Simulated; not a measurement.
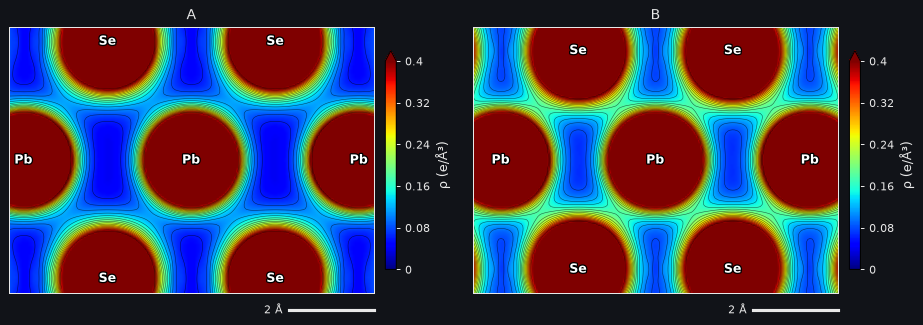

PbSe. The valence pseudo-density of two cells that differ in size, on the (11̄0) plane of each (indices in the axes of the calculation cell), at one length scale and on one colour scale: A has 31.1 Å³ an atom and B 24.4.

Level of theory: DFT r2SCAN, scalar-relativistic, plane waves, PAW.

The density is the valence pseudo-density of a PAW calculation; it isn't the true density close to the nuclei.

The larger cell:

```
Pb Se
1.0
     3.96135    0.00000    0.00000
     0.00000    3.96135    0.00000
     0.00000    0.00000    3.96135
Pb Se
1 1
Direct
  0.00000 0.00000 0.00000
  0.50000 0.50000 0.50000
```

The smaller cell: a = 3.652 Å, b = 3.652 Å, c = 3.652 Å, α = 90.00°, β = 90.00°, γ = 90.00°.

Q: What does the compression do to the bonding and the properties?

A: From the larger cell to the smaller, the shortest Pb–Se contact goes from 3.43 to 3.16 Å, and the density at its midpoint from 0.12 to 0.18 e/Å³; the pressure goes from −6 to 6 GPa.

Time and hardware: of two timed runs behind this (r2SCAN single point; inputs of 2 atoms), the shorter needed 29 s of wall time and the longer 30 s, on one thread (processor not recorded). The program was a development build.
